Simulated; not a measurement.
Hf$_{2}$CN. A set of calculations on one system.

Space group R-3m; the calculation finds a residual pressure of about 5 GPa at this fixed cell. The cell comes from a database of computed structures, not from a measurement.

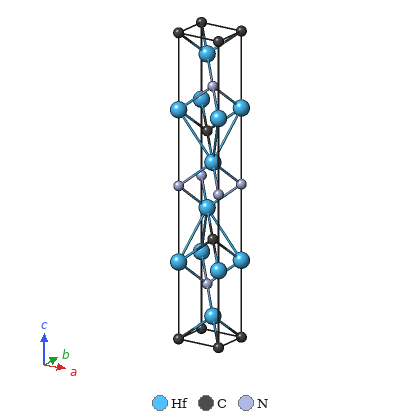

The conventional cell.

Input

```
crystal:
  lattice:
    - [1.6176775252, 0.9339665546, 5.2826909208]
    - [-1.6176775252, 0.9339665546, 5.2826909208]
    - [0.0, -1.8679331092, 5.2826909208]
  atoms:
    - { symbol: Hf, position: [0.74864468, 0.74864468, 0.74864468] }
    - { symbol: Hf, position: [0.25135532, 0.25135532, 0.25135532] }
    - { symbol: C, position: [0.0, 0.0, 0.0] }
    - { symbol: "N", position: [0.5, 0.5, 0.5] }
basis:
  ecutwfc: 420
  fft_grid_basis: typed
kpoints:
  mp_grid: { grid: [12, 12, 12] }
hamiltonian:
  xc: pbe
scf:
  occupations: { method: gaussian, width: 0.05 }
output:
  forces: true
  stress: true
  eigenvalues: true
  bader: true
  write_density: true
  volumetric_format: npy
  elf: true
```

Command:

```sh
dft run input.yaml --threads 1 --pin off --max-ram 2560MiB --backend cpu --events-out ev --progress --plain --runs-dir out
```

The picture shows the conventional cell (a = 3.24 Å, b = 3.24 Å, c = 15.85 Å, α = 90.00°, β = 90.00°, γ = 120.00°).

The calculation used DFT PBE, scalar-relativistic, plane waves, PAW.

Core electrons are frozen (PAW), so the maps are meaningful between the atoms, not at the nuclei.

### 1. Bonding charge

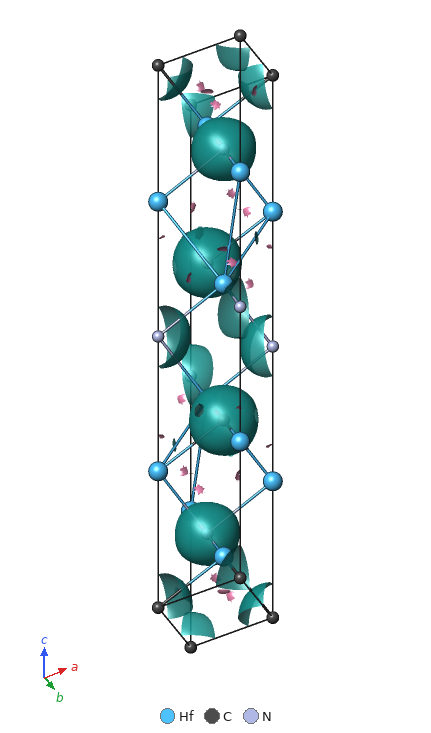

Density of the crystal less the sum of free-atom densities: teal surfaces at +0.08 and pink ones at −0.08 e/Å³, in the conventional cell seen at an oblique angle (the regions close to the nuclei are left out). Cores are masked to 1.0 Å (Hf), 0.6 Å (C) and 0.6 Å (N).

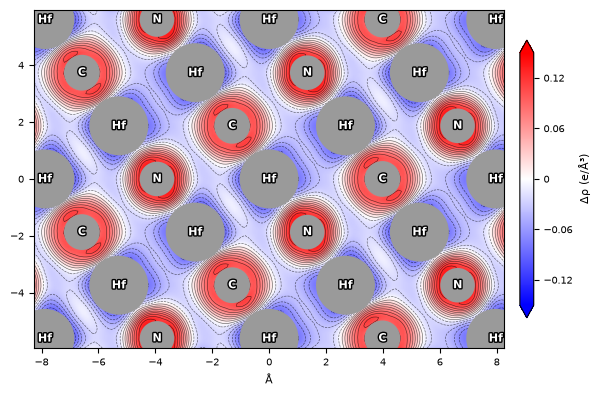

The same field as a map on the (110) plane of the conventional cell, with grey discs over the atomic cores.

> Where does charge go when the atoms form this crystal?

C–Hf (2.28 Å): Δρ is +0.04 e/Å³ at the midpoint (close to a masked core, so read it with care). Hf–N (2.30 Å): Δρ is +0.018 e/Å³ at the midpoint (close to a masked core, so read it with care). Hf–Hf (3.20 Å): Δρ is −0.009 e/Å³ at the midpoint. Over the whole cell, outside the masked cores, the largest gain lies at the edge of the masked core of N, and the largest loss lies at the edge of the masked core of Hf. The rearranged charge, half the integral of |Δρ|, is about 0.27 e an atom. Bader charges: Hf +1.98, C −2.11 and N −1.85 e.

### 2. States by energy

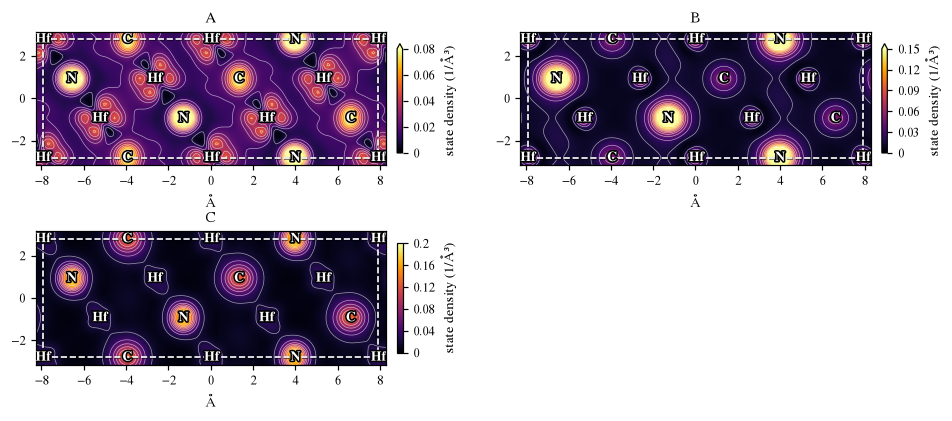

Hf$_{2}$CN: densities of the states in three energy windows, on the (110) plane of the conventional cell.

> Match the panels to the energy ranges (zero at the Fermi level): −7.8 to −5.2 eV, −5.2 to −2.6 eV and −1.2 to 0.0 eV.

Panel A: −1.2 to 0.0 eV, the filled states just under the Fermi level, mainly Hf 5d (65 %), C 2p (15 %) and N 2p (15 %).
Panel B: −7.8 to −5.2 eV, the lower third of the occupied valence band, mainly N 2p (45 %), Hf 5d (30 %) and C 2p (15 %).
Panel C: −5.2 to −2.6 eV, the middle third of the occupied valence band, mainly Hf 5d (35 %), C 2p (30 %) and N 2p (30 %).
The characters are Löwdin shares on a minimal set of atomic orbitals.

### 3. Change of volume

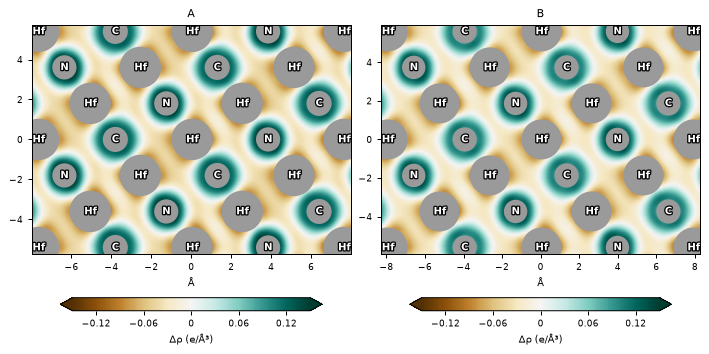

Hf$_{2}$CN: deformation density on the (110) plane of the conventional cell at two volumes, with the same fractional coordinates and one colour scale. Grey discs cover the cores. Panel A has 90 % of the volume of panel B.

> How do bonds, bonding charge and pressure respond to this change of volume?

The pressure is 5 GPa in B and 40 GPa in A.
- Bader charges in B: Hf +1.98, C −2.11 and N −1.85 e; in A: Hf +1.93, C −2.05 and N −1.82 e.
- The rearranged charge is 0.27 e an atom in B and 0.27 e in A.
- The scaled cell isn't relaxed: forces reach 0.4 eV/Å.

### 4. Putting it together

The two pressures give a mean stiffness −ΔP/Δln V of about 333 GPa over this range, with the atoms held at their fractional positions.

Cost: 3 timed runs behind this (inputs of 4 atoms) needed 17 to 51 s of wall time each, on one thread of Arm Neoverse V1. The hosts were shared with other jobs. The program was a development build.
